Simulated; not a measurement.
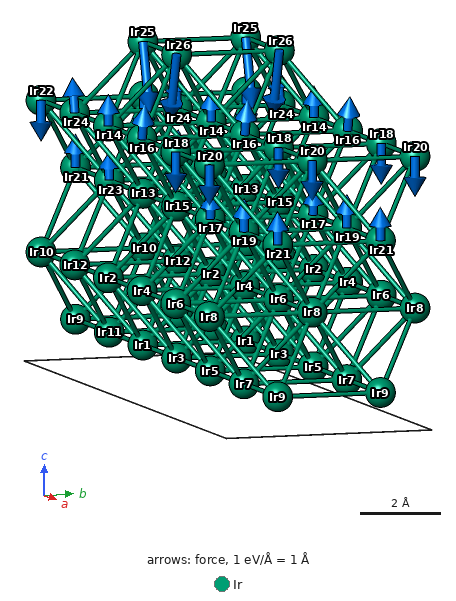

Starting geometry of a slab of composition Ir (cut from the Fm-3m phase) with the computed forces as blue arrows. Style: ball-and-stick. Shown: the 1 × 2 repeat of the cell, outlined in the plane, without the vacuum (origin shifted), slightly off an axis.

Case: stripe over 2 of 6 cells, two steps. 12 atoms are held fixed.

Computed with DFT PBEsol, scalar-relativistic, plane waves, PAW.

Input file:
```yaml
crystal:
  lattice:
    - [16.2504120812, 0.0, 0.0]
    - [0.0, 2.7084020135, 0.0]
    - [0.0, 0.0, 19.6605177198]
  atoms:
    - { symbol: Ir, position: [0.0, 0.0, 0.0762950407] }
    - { symbol: Ir, position: [0.0833333333, 0.5, 0.1737049593] }
    - { symbol: Ir, position: [0.1666666667, 0.0, 0.0762950407] }
    - { symbol: Ir, position: [0.25, 0.5, 0.1737049593] }
    - { symbol: Ir, position: [0.3333333333, 0.0, 0.0762950407] }
    - { symbol: Ir, position: [0.4166666667, 0.5, 0.1737049593] }
    - { symbol: Ir, position: [0.5, 0.0, 0.0762950407] }
    - { symbol: Ir, position: [0.5833333333, 0.5, 0.1737049593] }
    - { symbol: Ir, position: [0.6666666667, 0.0, 0.0762950407] }
    - { symbol: Ir, position: [0.75, 0.5, 0.1737049593] }
    - { symbol: Ir, position: [0.8333333333, 0.0, 0.0762950407] }
    - { symbol: Ir, position: [0.9166666667, 0.5, 0.1737049593] }
    - { symbol: Ir, position: [0.0, 0.0, 0.2711148778] }
    - { symbol: Ir, position: [0.0833333333, 0.5, 0.3685247964] }
    - { symbol: Ir, position: [0.1666666667, 0.0, 0.2711148778] }
    - { symbol: Ir, position: [0.25, 0.5, 0.3685247964] }
    - { symbol: Ir, position: [0.3333333333, 0.0, 0.2711148778] }
    - { symbol: Ir, position: [0.4166666667, 0.5, 0.3685247964] }
    - { symbol: Ir, position: [0.5, 0.0, 0.2711148778] }
    - { symbol: Ir, position: [0.5833333333, 0.5, 0.3685247964] }
    - { symbol: Ir, position: [0.6666666667, 0.0, 0.2711148778] }
    - { symbol: Ir, position: [0.75, 0.5, 0.3685247964] }
    - { symbol: Ir, position: [0.8333333333, 0.0, 0.2711148778] }
    - { symbol: Ir, position: [0.9166666667, 0.5, 0.3685247964] }
    - { symbol: Ir, position: [0.0, 0.0, 0.465934715] }
    - { symbol: Ir, position: [0.1666666667, 0.0, 0.465934715] }
basis:
  ecutwfc: 420
kpoints:
  mp_grid: { grid: [2, 12, 1] }
hamiltonian:
  xc: pbesol
scf:
  occupations: { method: gaussian, width: 0.1 }
output:
  forces: true
  eigenvalues: true
  populations: true
relax:
  adjacent_minimum: "off"
  f_tol: 0.02
  max_steps: 45
  constraints: [{ sites: [0, 1, 2, 3, 4, 5, 6, 7, 8, 9, 10, 11] }]
efield:
  axis: 3
  dipole_correction: true
  ramp_width: 0.04
```

Launched with:
```bash
dft run input.yaml --threads 4 --pin off --max-ram 11264MiB --backend cpu --events-out ev --progress --plain --runs-dir out
```

Q: What follows when this structure is relaxed?

A: It isn't relaxed: the largest force vector, on Ir atoms, is 1.83 eV/Å. The final displacements follow the starting forces only in part (cosine between the two patterns 0.79). Over 6 geometry steps the energy falls by 0.568 eV per cell of the calculation. The largest force component left free by the constraints goes from 1.7 to 0.0026 eV/Å. The largest moves, 0.20 Å, are those of Ir25 and Ir26. Ir26 goes at 8° to the normal (−c side). The lattice vectors keep their values. Among the contacts that change: Ir16–Ir26 2.708 → 2.589 Å, Ir14–Ir25 2.708 → 2.614 Å, Ir16–Ir18 2.708 → 2.638 Å, Ir13–Ir24 2.708 → 2.776 Å. Cost: 16 min on 4 threads of AMD EPYC 7R43 64-Core Processor (Zen 3), on a shared host, peak memory 5.2 GiB.
